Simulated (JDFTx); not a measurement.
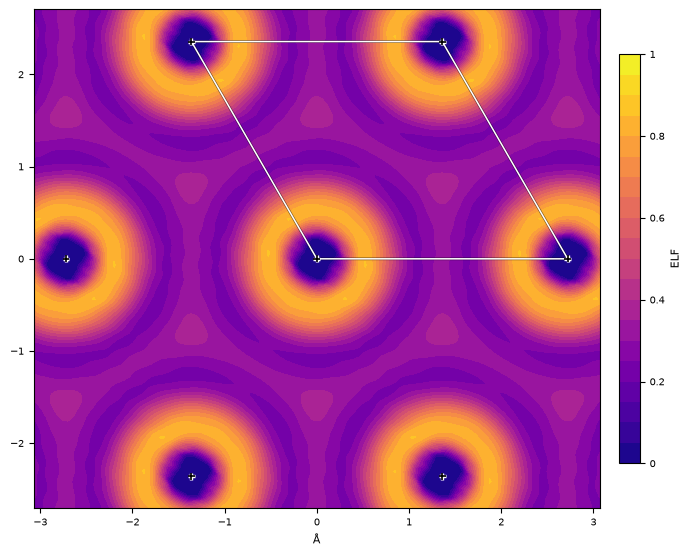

The ELF on a plane through atoms (crosses mark nuclei in the plane).

These are results of Kohn-Sham DFT of a periodic cell, PBEsol, PseudoDojo-SR-PBEsol-0.4.1-standard in JDFTx, not measurements.

Candidates:
A. Ba₂CuHgO₄, a = 3.93 Å, b = 3.93 Å, c = 9.83 Å, α = 90.00°, β = 90.00°, γ = 90.00°. Space group P4/mmm; a cell that goes back to a database of computed crystals (as listed there, or changed since), not necessarily the ambient phase; not relaxed (largest force 0.6 eV/Å); computed pressure about −5 GPa in this cell.
B. CuO, a = 4.68 Å, b = 3.42 Å, c = 5.13 Å, α = 90.00°, β = 99.54°, γ = 90.00°. Space group C2/c; not relaxed (largest force 0.4 eV/Å); computed pressure about −3 GPa in this cell.
C. Tc, a = 2.72 Å, b = 2.72 Å, c = 8.71 Å, α = 90.00°, β = 90.00°, γ = 120.00°. Space group P6₃/mmc; a cell that goes back to a database of computed crystals (as listed there, or changed since), not necessarily the ambient phase.

### Which system is this?

Candidate C: Tc on the (001) plane of the conventional cell, which holds Tc.

Wall-clock times: PBEsol equation of state (4 atoms), 1.7 min; PBEsol single point (2 runs, 4 to 8 atoms), 6.9 to 10 min each. They ran on one thread of AMD EPYC 9R45 (Zen 5) or Arm Neoverse V2. Launch command of the longest: `jdftx -c 1 -i CuO.in -o CuO.out`. Each time covers all that its run computed. The hosts were shared with other jobs, which can slow a run.
